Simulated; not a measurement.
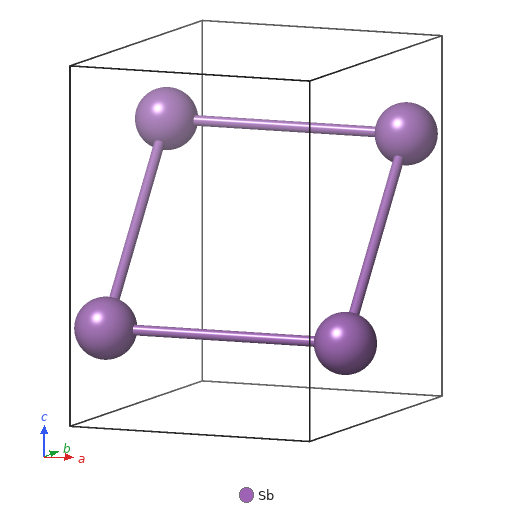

System: Sb, space group P2_1/m (No. 11). The picture shows the conventional cell.

The given structure:
```yaml
crystal:
  lattice:
    - [3.12240, 0.00000, 0.00000]
    - [0.00000, 4.34752, 0.00000]
    - [-0.03891, 0.00000, 4.40585]
  atoms:
    - { symbol: Sb, position: [0.01139, 0.25000, 0.24117] }
    - { symbol: Sb, position: [0.98861, 0.75000, 0.75883] }
```

Method: plane-wave DFT, no spin polarisation; energies at scaled volumes of the given cell, shape and fractions fixed, counted from the fit's minimum, third-order Birch-Murnaghan fit. Level: PBEsol.

- k mesh: 9×6×6
- occupations: Fermi–Dirac
- smearing width: 0.05 eV
- potentials: built-in PAW
- wave cutoff: 420 eV
- density cutoff: 1680 eV

Predict the energy and pressure against volume. The volume takes the values 28.11, 28.71, 29.31, 29.90, 30.50, 31.10, 31.70 Å³/atom.

A third-order Birch–Murnaghan fit gives V0 = 28.73 Å³/atom, B0 = 60.8 GPa and B′ = 4.6. The energy is 2.66 meV/atom at volume 28.11 Å³/atom and 48.31 meV/atom at 31.70 Å³/atom; the lowest computed point is at volume 28.71 Å³/atom (0.00 meV/atom), in a single well. The pressure falls from 1.40 GPa at volume 28.11 Å³/atom to −4.77 GPa at 31.70 Å³/atom, and changes sign near 28.73 Å³/atom.

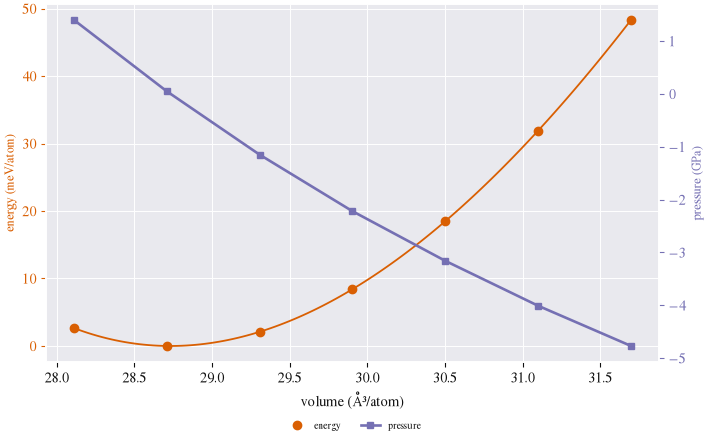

Limits of the calculation: the atomic fractions, and in a volume scan the shape, are frozen while scaling, which makes layered, chain and framework solids too stiff.

The PBEsol equation of state behind this (2 atoms in its input) took 39 s of wall time on 2 threads of AMD EPYC 7R43 (Zen 3). The host was shared with other jobs. The program was a development build.
